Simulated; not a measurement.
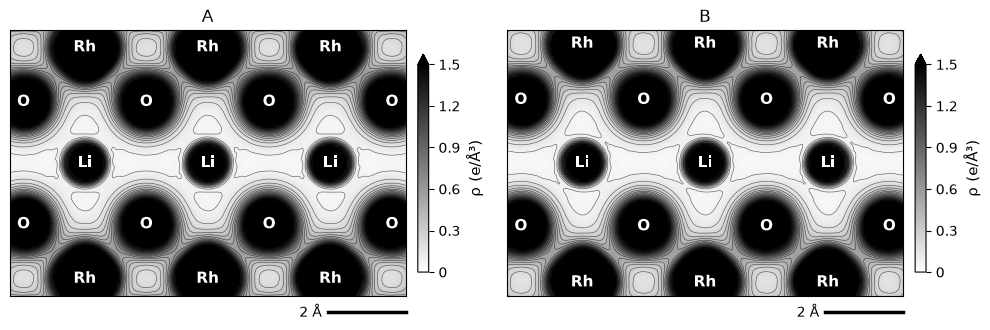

LiRhO₂. The valence charge density (pseudo) of two cells that differ in size and shape, on the (110) plane of each (indices in the axes of the calculation cell), at one length scale and on one colour scale: B has 10.8 Å³ an atom and A 10.3.

These are results of DFT PBE, scalar-relativistic, plane waves, PAW, not measurements.

What changes from the larger cell to the smaller?

From the larger cell to the smaller, Li–O goes from 2.28 to 2.24 Å, and the density at its midpoint from 0.17 to 0.18 e/Å³; Rh–O goes from 2.15 to 2.12 Å; the pressure goes from −15 to −10 GPa; the Kohn–Sham gap goes from 1.1 eV to 1.2 eV.

Of two timed runs behind this (PBE single point; inputs of 4 atoms), the shorter took 6.6 s of wall time and the longer 6.7 s, on one thread of Intel Xeon 6975P-C (Granite Rapids). The hosts were shared, and the program was a development build.
